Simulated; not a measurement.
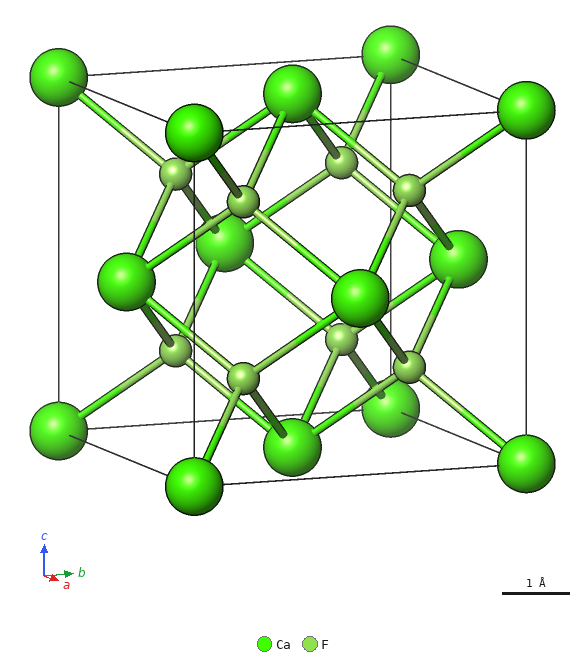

Normal modes of crystalline CaF2 relaxed at 2 GPa, at the zone centre. A ball-and-stick model of the conventional cell (4 times the calculation's cell), seen slightly off an axis. Lengths and directions refer to the drawn axes.

Theory: DFT PBEsol, scalar-relativistic, plane waves, PAW. (plane-wave cutoff 420 eV; k-point mesh 8 × 8 × 8; occupations fixed; target pressure 2 GPa; no spin polarisation)

Frequencies are those without the non-analytic (LO–TO) term.

Question: Give the spectrum at this point.

Answer: The calculation's cell holds 3 atoms, so there are 6 optical modes, in 2 levels. The optical modes span T₁u + T₂g. No level is unstable.

| level | symmetry | frequency (cm⁻¹) | activity |
| --- | --- | --- | --- |
| 1 | T₁u | 264 | infrared-active |
| 2 | T₂g | 330 | Raman-active |

The displacement patterns (one member of each degenerate set):

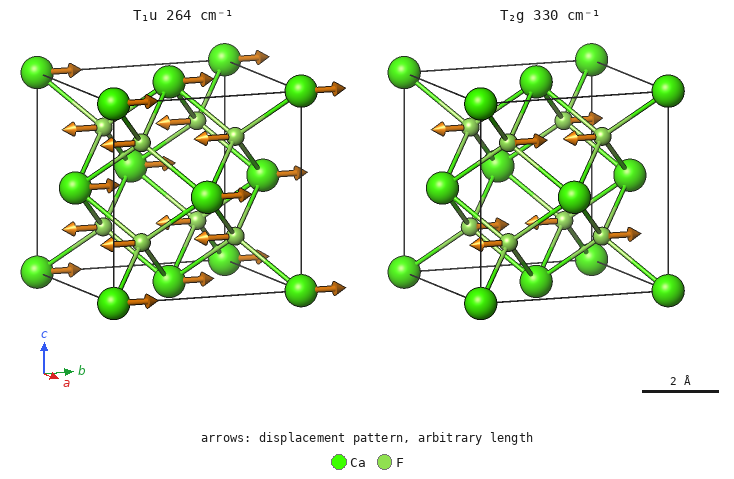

Run time: the PBEsol phonon run behind this took 53 s on one thread (processor not recorded). Launch command: `dft run input.yaml --threads 1 --pin off --max-ram 1228MiB --backend cpu --events-out ev --progress --plain --runs-dir out`. The program was a development build.
